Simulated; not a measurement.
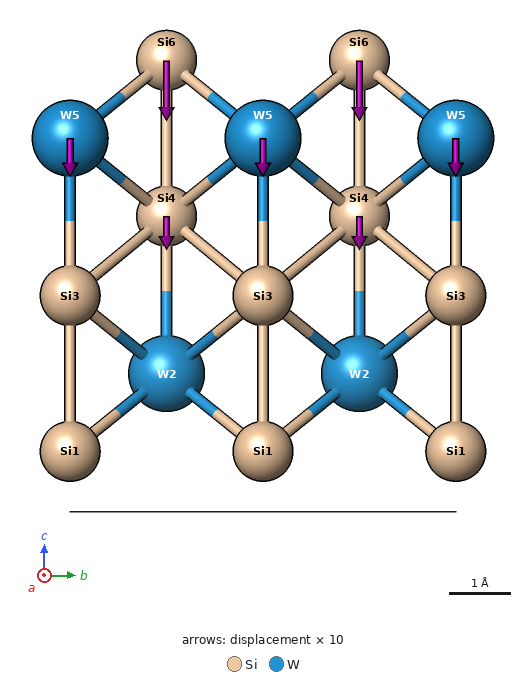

This is a constrained relaxation of a slab of composition Si₂W (cut from the I4/mmm phase). The starting structure is drawn; purple arrows show the displacements, 10 times their true length.

Style: ball-and-stick. Shown: the 2 × 2 repeat of the cell, outlined in the plane, without the vacuum, along the a axis.

Case: clean slab, lower half held. The slab is the (0 0 1) face of Si2W. 3 atoms are held fixed.

These are results of DFT PBEsol, scalar-relativistic, plane waves, PAW, not measurements.

Input file:
```yaml
crystal:
  lattice:
    - [3.2024995635, 0.0, 0.0]
    - [0.0, 3.2024995635, 0.0]
    - [0.0, 0.0, 23.4948902206]
  atoms:
    - { symbol: Si, position: [0.0, 0.0, 0.3617807923] }
    - { symbol: W, position: [0.5, 0.5, 0.4168358263] }
    - { symbol: Si, position: [0.0, 0.0, 0.4718908603] }
    - { symbol: Si, position: [0.5, 0.5, 0.5281091397] }
    - { symbol: W, position: [0.0, 0.0, 0.5831641737] }
    - { symbol: Si, position: [0.5, 0.5, 0.6382192077] }
basis:
  ecutwfc: 420
kpoints:
  mp_grid: { grid: [9, 9, 1] }
hamiltonian:
  xc: pbesol
scf:
  occupations: { method: gaussian, width: 0.1 }
output:
  forces: true
  eigenvalues: true
  write_density: true
  write_potential: true
  elf: true
  volumetric_format: npy
relax:
  adjacent_minimum: "off"
  f_tol: 0.03
  max_steps: 70
  constraints: [{ sites: [0, 1, 2] }]
efield:
  axis: 3
  dipole_correction: true
  ramp_width: 0.04
```

Launched with:
```bash
dft run input.yaml --threads 2 --pin off --max-ram 5120MiB --backend cpu --events-out ev --progress --plain --runs-dir out
```

Question: What happened in the run?

Answer: Over 3 geometry steps the energy falls by 26.2 meV per cell of the calculation. Largest force component left free by the constraints: 0.36 eV/Å at the start, 0.0041 eV/Å at the end. The atom that moves furthest is Si6 (0.10 Å along the normal (−c)). By element the largest moves are Si 0.10 Å, W 0.07 Å. The lattice vectors keep their values. Among the contacts that change: Si3–W5 2.614 → 2.549 Å, W2–Si4 2.614 → 2.557 Å, Si4–Si6 2.587 → 2.543 Å, Si3–Si4 2.622 → 2.593 Å.
